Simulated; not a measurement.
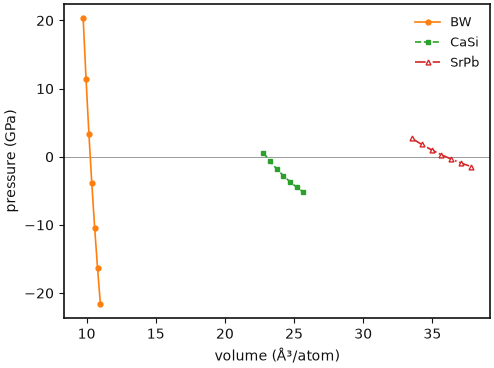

The figure shows the pressure against volume, with one curve for each compound, for BW, CaSi and SrPb (all in space group Cmcm (No. 63)).

Calculation: all-electron LAPW DFT, no spin polarisation; energies at scaled volumes of the given cell, shape and fractions fixed, counted from the fit's minimum, third-order Birch-Murnaghan fit. Level: PBEsol.

- occupations: Fermi–Dirac
- smearing width: 0.05 eV
- potentials: all electron LAPW, scalar relativistic

Settings that differ: BW: k mesh 9×9×9; CaSi: k mesh 6×6×7; SrPb: k mesh 6×6×6.

Order the curves by fitted equilibrium volume, smallest first.

Answer. BW 10.262, CaSi 22.995, SrPb 35.973 Å³/atom.

Order the curves by fitted bulk modulus, smallest first.

Answer. SrPb 32.6, CaSi 59.6, BW 360.0 GPa.

Keep in mind: spin-orbit coupling left out, heavy elements (SrPb); shape and atomic fractions are frozen while scaling, which makes layered, chain and framework solids too stiff.

The computed values:

BW:
| volume (Å³/atom) | pressure (GPa) |
| --- | --- |
| 9.75 | 20.33 |
| 9.96 | 11.41 |
| 10.17 | 3.37 |
| 10.38 | −3.88 |
| 10.58 | −10.41 |
| 10.79 | −16.30 |
| 11.00 | −21.61 |

CaSi:
| volume (Å³/atom) | pressure (GPa) |
| --- | --- |
| 22.76 | 0.62 |
| 23.25 | −0.63 |
| 23.73 | −1.75 |
| 24.22 | −2.76 |
| 24.70 | −3.66 |
| 25.19 | −4.46 |
| 25.67 | −5.18 |

SrPb:
| volume (Å³/atom) | pressure (GPa) |
| --- | --- |
| 33.52 | 2.70 |
| 34.23 | 1.81 |
| 34.94 | 1.01 |
| 35.66 | 0.29 |
| 36.37 | −0.35 |
| 37.08 | −0.92 |
| 37.80 | −1.44 |

Run times: 3 timed runs behind this (PBEsol equation of state; inputs of 4 atoms) took 68 s to 5.5 min of wall time each, on 2 threads of AMD EPYC 9R45 (Zen 5) or Arm Neoverse V2. The hosts were shared, and the program was a development build.
